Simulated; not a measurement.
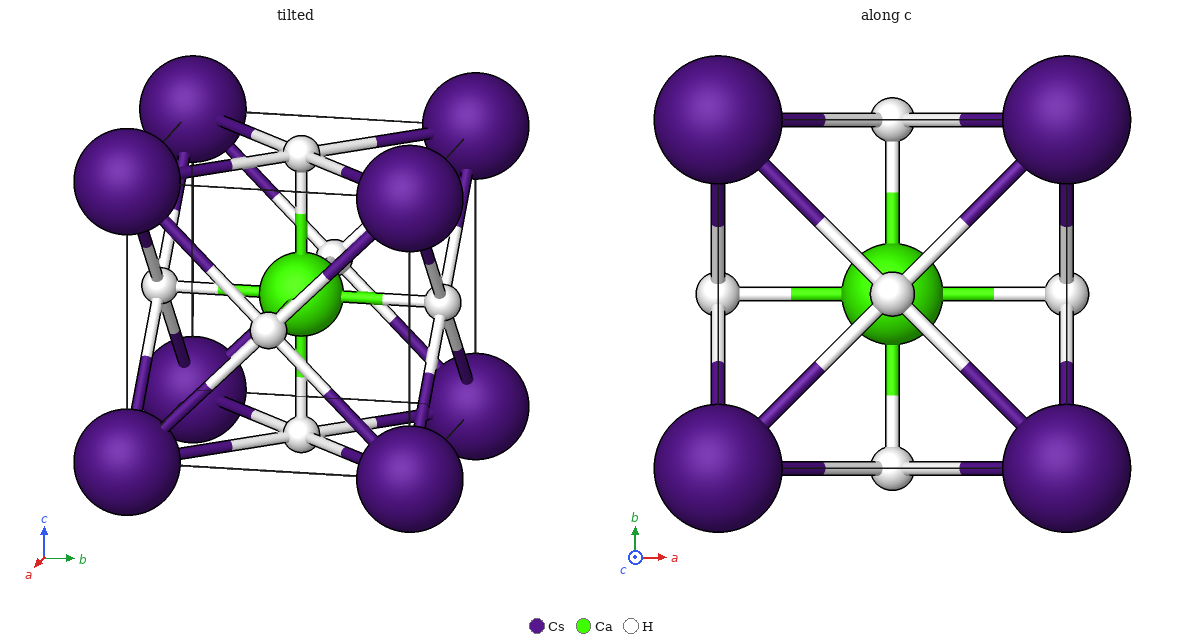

This ball-and-stick model is shown slightly off an axis and along the c axis. The parallelepiped is the conventional unit cell.

CsCaH3, cubic perovskite, space group Pm-3m (No. 221), a = 4.604 Å, b = 4.604 Å, c = 4.604 Å, α = 90.00°, β = 90.00°, γ = 90.00°. Its origin is a structure listed in the Materials Project. Earlier steps of the study, as a rule a relaxation of our own, may have changed the cell and positions, so they can lie some per cent off the listed ones. An electronic-structure calculation with the program was run on it.

This one geometry was computed with an electronic-structure code (DFT, plane waves, PAW) at three levels of theory: HSE06, r2SCAN and PBE. It was relaxed beforehand with r2SCAN.

**How does the band gap change with the level of theory?**

PBE: a gap of 3.14 eV, direct; r2SCAN: a gap of 3.64 eV, direct; HSE06: a gap of 4.31 eV, direct.

**Collect the results in a table.**

| level | cutoff (eV) | k-mesh of the run's cell | gap (eV) | pressure (GPa) |
| --- | --- | --- | --- | --- |
| HSE06 | 420 | 4×4×4 | 4.31 | 0.1 |
| r2SCAN | 500 | 6×6×6 | 3.64 | 0.0 |
| PBE | 420 | 6×6×6 | 3.14 | 0.3 |

Gaps are taken on the k-mesh, the band path or extra points of each run.

Wall time of the runs with 5 atoms in the input: PBE single point, 1 s; r2SCAN single point, 2.6 s; HSE06 single point, 25 s. They ran on 4 threads of Arm Neoverse V1. The times give a sense of scale, and aren't a controlled comparison. The hosts were shared, so the times are rough. The program was a development build.
